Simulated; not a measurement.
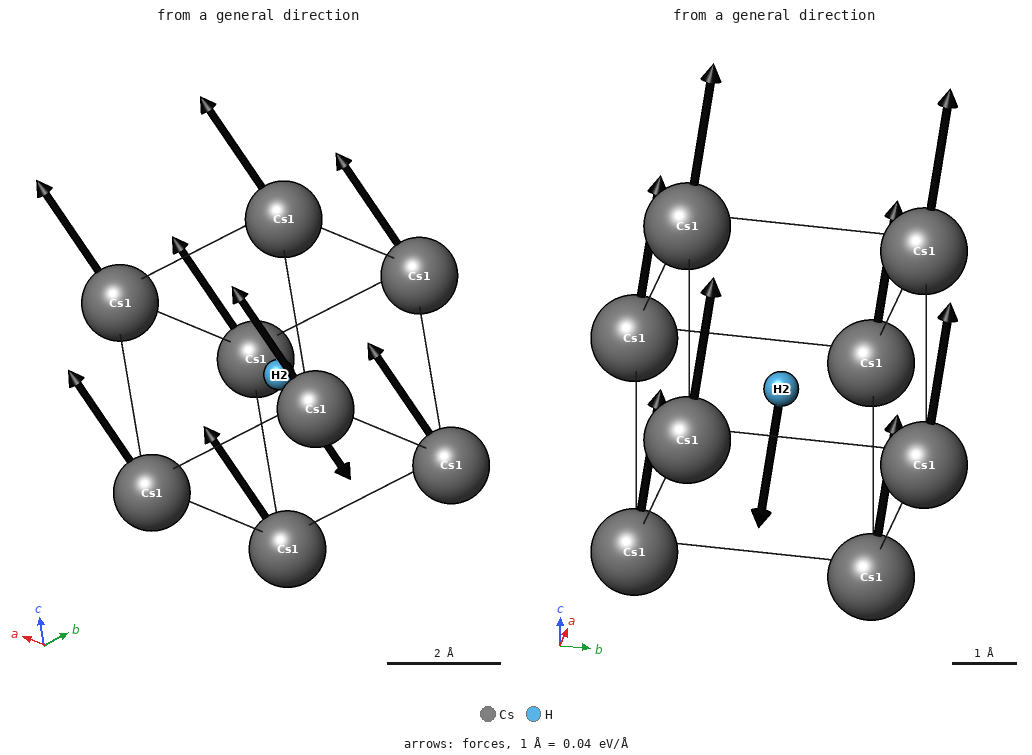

The figure gives a spheres-only picture of the atoms, viewed from two general directions. The simulation cell is outlined; an atom on or near a face, edge or corner is repeated at each equivalent position. The arrows are the computed forces on the atoms.

System: CsH. Theory: DFT PBE, scalar-relativistic, plane waves, PAW. Numerical settings: cutoff 420 eV, a 6×6×6 k-point mesh, Gaussian smearing of 0.05 eV, no spin polarisation.

Do the forces show a relaxed structure?

No. The atoms still feel forces of up to about 0.082 eV/Å, above a usual threshold of 0.01 to 0.03 eV/Å.

Find the atom with the largest force.

Cs1 and H2, about 0.082 eV/Å.

The structure comes from a structure listed in the Materials Project. The cell was then strained or its atoms displaced on purpose. It was run through an electronic-structure code as a DFT input.

Timing: the PBE single point behind this (2 atoms in its input) took 1.4 s of wall time on one thread (processor not recorded). Command: `dft run input.yaml --threads 1 --pin off --max-ram 1228MiB --backend cpu --events-out ev --progress --plain --runs-dir out`. The program was a development build.
